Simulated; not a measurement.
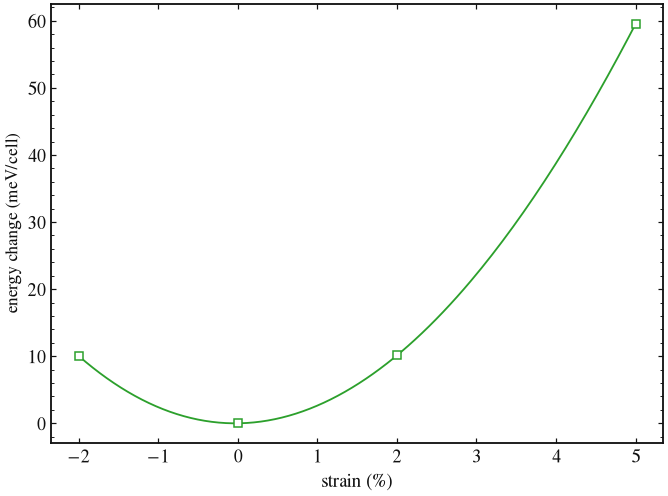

The figure shows the energy change against strain for VS₂ (a slab or sheet, periodic in two directions).

Starting cell:
```yaml
crystal:
  lattice:
    - [3.14040, 0.00000, 0.00000]
    - [-1.57020, 2.71960, 0.00000]
    - [0.00000, 0.00000, 31.86700]
  atoms:
    - { symbol: S, position: [0.66667, 0.33333, 0.45366] }
    - { symbol: V, position: [0.00000, 0.00000, 0.50000] }
    - { symbol: S, position: [0.33333, 0.66667, 0.54634] }
```

How it was computed, with an electronic-structure code: a free-standing sheet under strain in its plane, atoms relaxed at each strain, energy counts from the given unstrained cell, the sheet is isolated along c, plane waves with PAW datasets, Γ-centred k mesh. Level: PBE with D3(BJ), no spin polarisation.

wave cutoff 420 eV; k mesh 15×15×1; occupations Gaussian; smearing width 0.1 eV; boundary isolated; strain kind along x.

### Is the given structure stable along this path?

Yes: the energy rises on both sides of the starting structure, which is therefore a minimum along this path.

Caveats: no spin polarisation, a magnetic state may lie lower; xc potential rough in thin density.

Wall-clock times with 3 atoms in the input: PBE+D3(BJ) cell relaxation, 23 s; PBE+D3(BJ) relaxation (3 runs), 26 to 37 s each. They ran on 2 threads (processor not recorded). The times give a sense of scale, and aren't a controlled comparison. The program was a development build.
